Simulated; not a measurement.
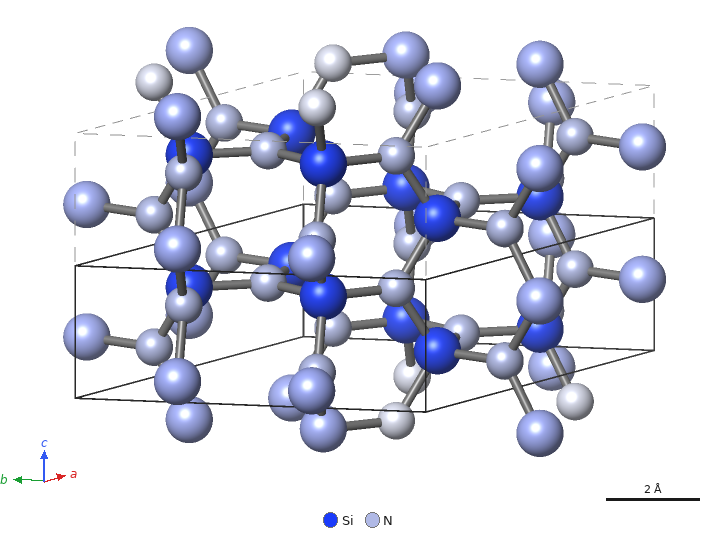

We look at a ball-and-stick model of the crystal from a general direction. Solid lines give the conventional unit cell, repeated here 1×1×2 times. Periodic images bonded to atoms of the box are shown as well, in fainter colours.

Si₃N₄, space group P6_3/m (No. 176), a = 7.66 Å, b = 7.66 Å, c = 2.93 Å, α = 90.00°, β = 90.00°, γ = 120.00°.

Computed with DFT PBE, scalar-relativistic, plane waves, PAW. Settings: plane waves up to 420 eV, k-point mesh 6×6×8, Gaussian smearing of 0.02 eV, no spin polarisation.

**What does the calculation say: metal or gapped?**

An insulator at this level, with a gap of 4.27 eV on the k-mesh (the true edges may lie between mesh points, so the gap can be somewhat smaller).

The initial geometry was a structure listed in the Materials Project. What is shown is the relaxed result from DFT PBE, scalar-relativistic, plane waves, PAW.

Timing: the PBE cell relaxation behind this (14 atoms in its input) took 42 s of wall time on one thread of Intel Xeon 6975P-C (Granite Rapids), with a peak memory of 0.55 GiB. The host was shared, and the program was a development build.
